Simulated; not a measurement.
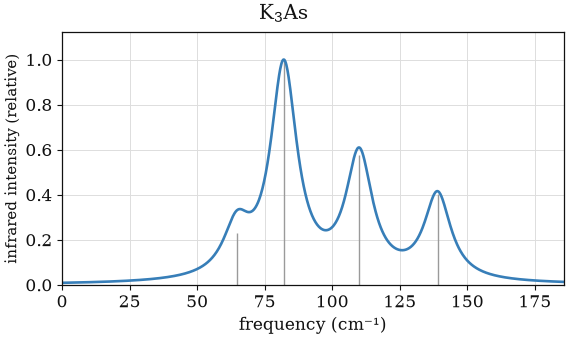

Computed with an electronic-structure code: perturbation theory at the zone centre of a relaxed insulator, optical modes (intensities summed over a level), dielectric tensors and Born charges, a negative frequency is imaginary, spin-unpolarised plane waves. Level: PBEsol.

- periodic directions: 3
- potentials: PAW
- wave cutoff: 420 eV
- k mesh: 6×6×2

Starting cell:
```xyz
8
Lattice="5.7515 0.0000 0.0000 -2.8758 4.9810 0.0000 0.0000 0.0000 10.1873" Properties=species:S:1:pos:R:3 pbc="T T T"
K     0.0000    3.3207    9.3760
K     2.8758    1.6603    4.2824
K     0.0000    0.0000    2.5468
K     0.0000    0.0000    7.6405
K     0.0000    3.3207    5.9049
K     2.8758    1.6603    0.8113
As    2.8758    1.6603    7.6405
As    0.0000    3.3207    2.5468
```

Infrared spectrum of the zone-centre phonons for K₃As, space group P6_3/mmc (No. 194). Lines are broadened by Lorentzians of 12 cm⁻¹ full width; the spectrum is scaled to its strongest line. These are zero-field (TO) frequencies; inactive modes don't show.

The strongest infrared line is at 82.0 cm⁻¹, followed by 110.0 (58 % of it), 139.0 (40 % of it) and 64.7 (23 % of it).

Caveats: response not fully shown to be converged on the k mesh.

The PBEsol phonon run behind this needed 4.6 min (wall time) on 2 threads of AMD EPYC 7R13 (Zen 3), with a peak memory of 2.4 GiB. Launch command: `dft run input.yaml --threads 2 --pin off --max-ram 20275MiB --backend cpu --events-out ev --progress --plain --runs-dir out`. The host was shared with other jobs. The program was a development build.
